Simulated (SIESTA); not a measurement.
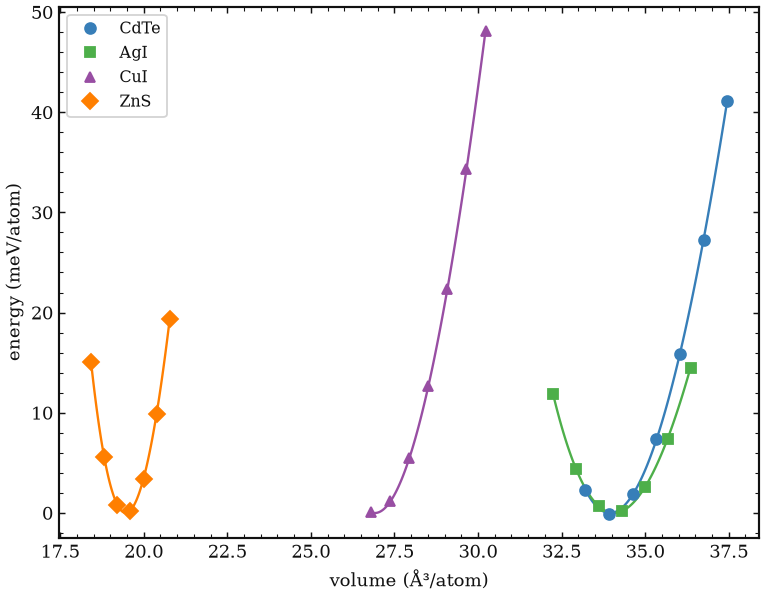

The plot gives the computed energy against volume, with one curve for each compound, for AgI, CdTe, CuI and ZnS (all in space group P6_3mc (No. 186)).

Computed with SIESTA 5.4.2: DFT in numerical atomic orbitals with pseudopotentials, no spin polarisation; energies at scaled volumes of the given cell, shape and fractions fixed, counted from the fit's minimum, third-order Birch-Murnaghan fit. Level: PBEsol.

```
       setting                                                                     value
   occupations                                                               Fermi–Dirac
smearing width                                                                   0.05 eV
    potentials  PseudoDojo 0.4 standard, converted to PSML, two zetas on semicore shells
```

Settings that differ: CdTe: k mesh 7×7×4; AgI: k mesh 7×7×4; CuI: k mesh 7×7×4; ZnS: k mesh 8×8×5.

Tabulate the plotted points.

CdTe:
```tsv
volume (Å³/atom)	energy (meV/atom)
33.21	2.32
33.92	-0.06
34.63	1.84
35.33	7.35
36.04	15.89
36.75	27.23
37.45	41.14
```

AgI:
```tsv
volume (Å³/atom)	energy (meV/atom)
32.24	11.89
32.93	4.43
33.62	0.67
34.30	0.17
34.99	2.54
35.67	7.42
36.36	14.51
```

CuI:
```tsv
volume (Å³/atom)	energy (meV/atom)
26.80	0.07
27.37	1.14
27.94	5.46
28.51	12.66
29.09	22.33
29.66	34.31
30.23	48.12
```

ZnS:
```tsv
volume (Å³/atom)	energy (meV/atom)
18.43	15.02
18.82	5.56
19.21	0.83
19.60	0.24
19.99	3.43
20.39	9.92
20.78	19.37
```

Keep in mind: mulliken charges of long orbitals; short basis over semicore shells (AgI, CuI, ZnS); valence orbitals made in semicore potential (ZnS); the atomic fractions, and in a volume scan the shape, are frozen while scaling, which makes layered, chain and framework solids too stiff.

Time and hardware: 4 timed runs behind this (PBEsol equation of state; inputs of 4 atoms) took 3.2 to 8.8 min of wall time each, on one thread of various AMD EPYC and Intel Xeon processors. The hosts were shared, so the times are rough.
